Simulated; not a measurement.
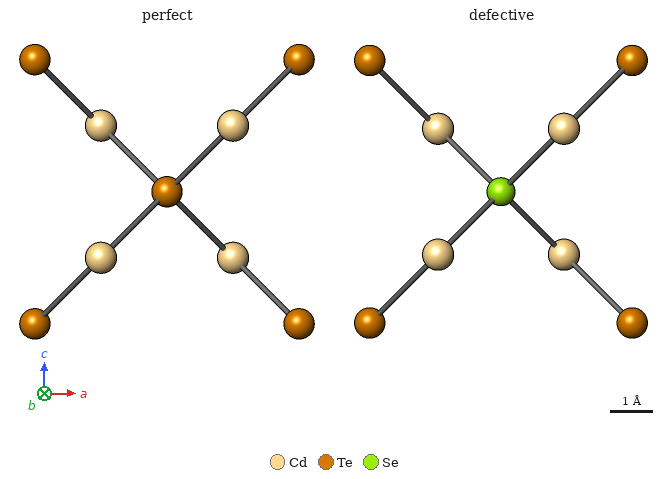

Left: perfect CdTe. Right: the same region with one point defect, after relaxing the atoms in a supercell of 54 sites. The picture is a ball-and-stick view of the atoms within 4.6 Å of one point, in a slice 4.2 Å thick across the line of sight, seen along the b axis.

Theory: DFT, PBE, plane-wave PAW, default files, scalar-relativistic. Set-up: plane-wave cutoff 420 eV; k-point mesh 2 × 2 × 2; occupations fermi dirac; smearing width 0.01 eV; no spin polarisation. The axes drawn are those of the host's conventional cell.

Q: What kind of defect was made?

A: A tellurium atom is replaced by selenium.

The charge state of the cell is 0.

Q: What does the relaxation do around it?

A: In the host the Te atom has 4 Cd at 2.78 Å; the Se atom ends with 4 Cd at 2.64 Å. Of the host's atoms, a cadmium atom moves furthest from its site, by 0.13 Å. Relaxing the atoms from the host's sites lowers the energy by 0.19 eV.

Run time: the run behind this (54 atoms in its input) took 2 min (wall time) on 4 threads of AMD EPYC 9R45 (Zen 5), with a peak memory of 6.3 GiB. The machine was shared, so the time is rough. The program was a development build.
